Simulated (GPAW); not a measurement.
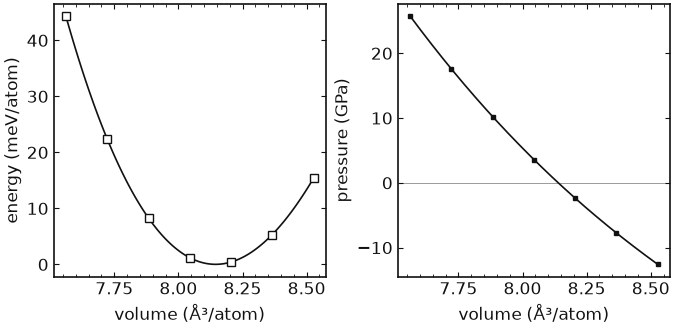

The figure shows the energy and pressure against volume for SiO₂, space group P4_2/mnm (No. 136).

Cell as given: a = 4.233 Å, b = 4.233 Å, c = 2.693 Å, α = 90.00°, β = 90.00°, γ = 90.00°; 6 atoms.

Method: PAW DFT in plane waves, on a grid or in atomic orbitals, no spin polarisation; energies at scaled volumes of the given cell, shape and fractions fixed, counted from the fit's minimum, third-order Birch-Murnaghan fit (GPAW 26.7.0). Level: PBE.

k mesh 5×5×8; occupations Fermi–Dirac; smearing width 0.05 eV; potentials GPAW PAW data sets (gpaw data 1.2.1); wave cutoff 800 eV; program settings basis pw.

**What equilibrium volume and bulk modulus follow from the curve?**

A third-order Birch–Murnaghan fit gives V0 = 8.14 Å³/atom, B0 = 298 GPa and B′ = 4.3.

**How does the pressure vary with volume?**

It falls from 25.74 GPa at volume 7.5618 Å³/atom to −12.58 GPa at 8.5271 Å³/atom, and changes sign near 8.14 Å³/atom.

Limits of the calculation: the atomic fractions, and in a volume scan the shape, are frozen while scaling, which makes layered, chain and framework solids too stiff.

The PBE equation of state behind this (6 atoms in its input) took 3.9 min of wall time on one thread of Intel Xeon 6975P-C (Granite Rapids). The host was shared with other jobs.
